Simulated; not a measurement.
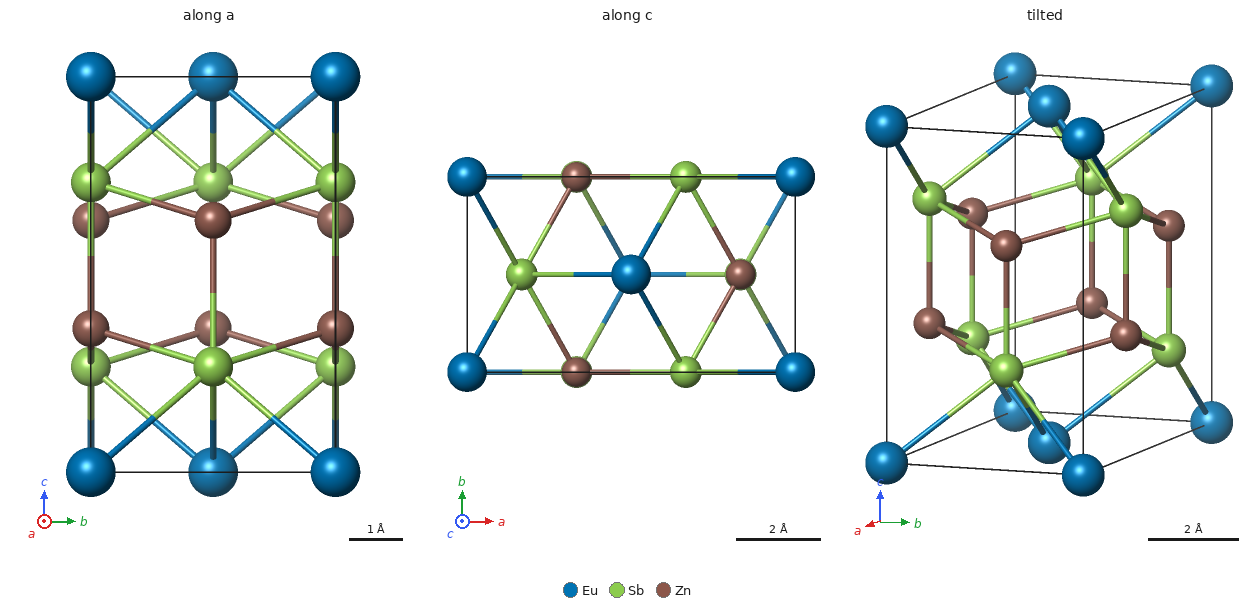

Structure drawing (ball-and-stick), viewed along the a axis, along the c axis and slightly off an axis. One conventional unit cell is outlined, and atoms on its boundary appear in each equivalent place.

Cell parameters: a = 7.90 Å, b = 4.70 Å, c = 7.59 Å, α = 90.00°, β = 90.00°, γ = 90.00°.

Contacts drawn as bonds: Eu–Sb up to 4.19 Å, Sb–Zn up to 3.39 Å (cut-off distances).

Question: Read off the composition.

Answer: EuZn2Sb2. The cell holds 2 Eu, 4 Zn, 4 Sb, counting shared atoms by their share.

Question: Lattice type?

Answer: Base-centred monoclinic.

Question: Which space group does it belong to?

Answer: C2/m (No. 12), with Eu on 2a, Sb on 4i and Zn on 4i.

Question: What kind of network do the bonds form?

Answer: The bonds build a three-dimensional framework.

The model was built from a structure listed in the Materials Project. The cell was then strained or its atoms displaced on purpose. It was the input of a calculation with the program.

The PBE+U single point behind this (5 atoms in its input) took 34 s on 4 threads of Arm Neoverse V1, with a peak memory of 1 GiB. The host was shared, so the time is rough. The program was a development build.
